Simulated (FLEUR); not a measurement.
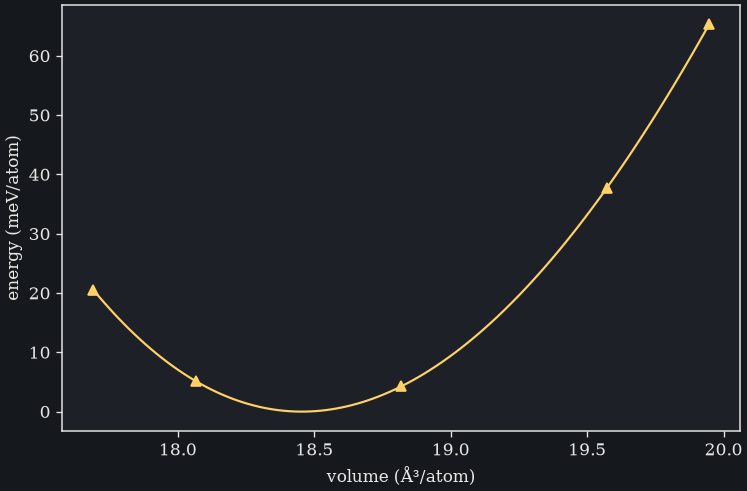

Plotted: energy against volume for Ta, space group P6_3/mmc (No. 194).

Starting cell:
```yaml
crystal:
  lattice:
    - [2.90037, 0.00000, 0.00000]
    - [-1.45019, 2.51180, 0.00000]
    - [0.00000, 0.00000, 5.16627]
  atoms:
    - { symbol: Ta, position: [0.33333, 0.66667, 0.25000] }
    - { symbol: Ta, position: [0.66667, 0.33333, 0.75000] }
```

Computed with FLEUR MaX-R8.1 (later development tree): all-electron LAPW DFT, no spin polarisation; energies at scaled volumes of the given cell, shape and fractions fixed, counted from the fit's minimum, third-order Birch-Murnaghan fit. Level: r2SCAN.

| setting | value |
| --- | --- |
| k mesh | 11×11×5 |
| occupations | Fermi–Dirac |
| smearing width | 0.05 eV |
| potentials | all electron |
| program settings | basis FLAPW, kmax 4.1 1/bohr |

**What equilibrium volume and bulk modulus follow from the curve?**

A third-order Birch–Murnaghan fit gives V0 = 18.45 Å³/atom, B0 = 195 GPa and B′ = 3.5.

Note: the atomic fractions, and in a volume scan the shape, are frozen while scaling, which makes layered, chain and framework solids too stiff.

The computed values:

```json
{"volume (Å³/atom)": "17.69", "energy (meV/atom)": "20.58"}
{"volume (Å³/atom)": "18.07", "energy (meV/atom)": "5.15"}
{"volume (Å³/atom)": "18.82", "energy (meV/atom)": "4.24"}
{"volume (Å³/atom)": "19.57", "energy (meV/atom)": "37.64"}
{"volume (Å³/atom)": "19.95", "energy (meV/atom)": "65.33"}
```
